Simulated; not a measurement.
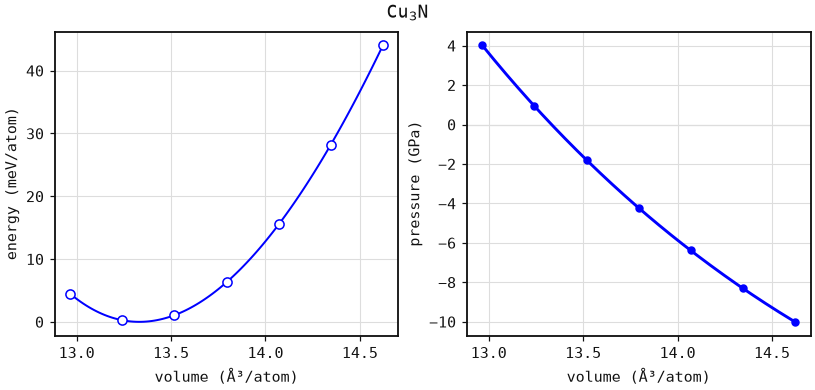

The picture above shows the energy and pressure against volume for Cu₃N, space group Pm-3m (No. 221).

Starting cell:
```cif
data_structure
_symmetry_space_group_name_H-M 'P 1'
_symmetry_Int_Tables_number 1
_cell_length_a 3.8070
_cell_length_b 3.8070
_cell_length_c 3.8070
_cell_angle_alpha 90.000
_cell_angle_beta 90.000
_cell_angle_gamma 90.000
_cell_volume 55.18
loop_
_atom_site_label
_atom_site_type_symbol
_atom_site_fract_x
_atom_site_fract_y
_atom_site_fract_z
_atom_site_occupancy
Cu1 Cu 0.00000 0.00000 0.50000 1
Cu2 Cu 0.00000 0.50000 0.00000 1
Cu3 Cu 0.50000 0.00000 0.00000 1
N1 N 0.00000 0.00000 0.00000 1
```

Calculation: all-electron LAPW DFT, no spin polarisation; energies at scaled volumes of the given cell, shape and fractions fixed, counted from the fit's minimum, third-order Birch-Murnaghan fit. Level: PBEsol.

- k mesh: 7×7×7
- occupations: Fermi–Dirac
- smearing width: 0.05 eV
- potentials: all electron LAPW, scalar relativistic
- program settings: basis error eV/atom 0.002

Q: How stiff is the solid, and where is its volume at rest?

A: A third-order Birch–Murnaghan fit gives V0 = 13.33 Å³/atom, B0 = 135 GPa and B′ = 4.7.

Q: How does the pressure vary with volume?

A: It falls from 4.01 GPa at volume 12.97 Å³/atom to −10.01 GPa at 14.62 Å³/atom, and changes sign near 13.34 Å³/atom.

The computed values:

| volume (Å³/atom) | energy (meV/atom) | pressure (GPa) |
| --- | --- | --- |
| 12.97 | 4.46 | 4.01 |
| 13.24 | 0.26 | 0.93 |
| 13.52 | 1.06 | −1.80 |
| 13.79 | 6.31 | −4.23 |
| 14.07 | 15.50 | −6.39 |
| 14.35 | 28.20 | −8.31 |
| 14.62 | 44.01 | −10.01 |

Time and hardware: the PBEsol equation of state behind this (4 atoms in its input) needed 96 s on 2 threads of Arm Neoverse V1. The host was shared, and the program was a development build.
